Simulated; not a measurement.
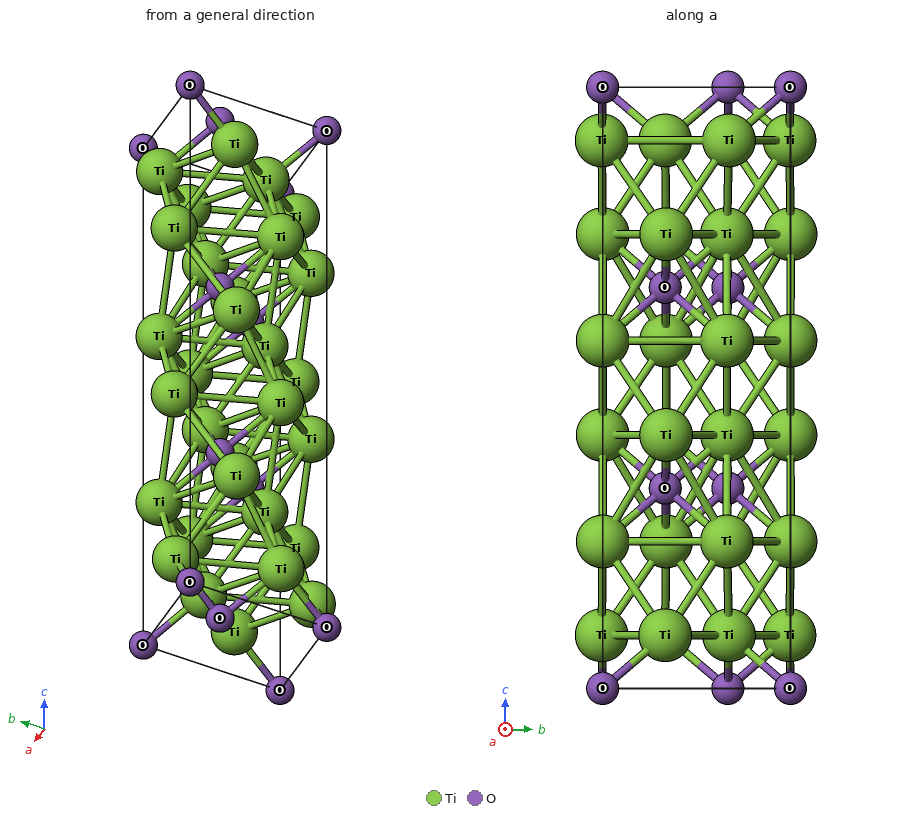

Crystal structure, ball-and-stick style, seen from a general direction and along the a axis. Thin lines show the conventional unit cell, with boundary atoms drawn in all their periodic places.

Treated as bonds: O–Ti up to 2.66 Å, Ti–Ti up to 3.07 Å (cut-off distances).

Which compound is drawn?

Ti$_{3}$O. The cell holds 18 Ti, 6 O, counting shared atoms by their share.

What kind of lattice is this?

Primitive hexagonal lattice; the crystal system is trigonal.

It goes back to a structure listed in the Materials Project. Earlier steps of the study, as a rule a relaxation of our own, may have changed the cell and positions, so they can lie some per cent off the listed ones. The program was used for an electronic-structure calculation on it.

Time and hardware: a run of the r2SCAN single point behind this (24 atoms in its input) took 2.4 min of wall time on 4 threads of Intel Xeon Platinum 8488C (Sapphire Rapids), with a peak memory of 4.1 GiB. The host was shared with other jobs. The program was a development build.
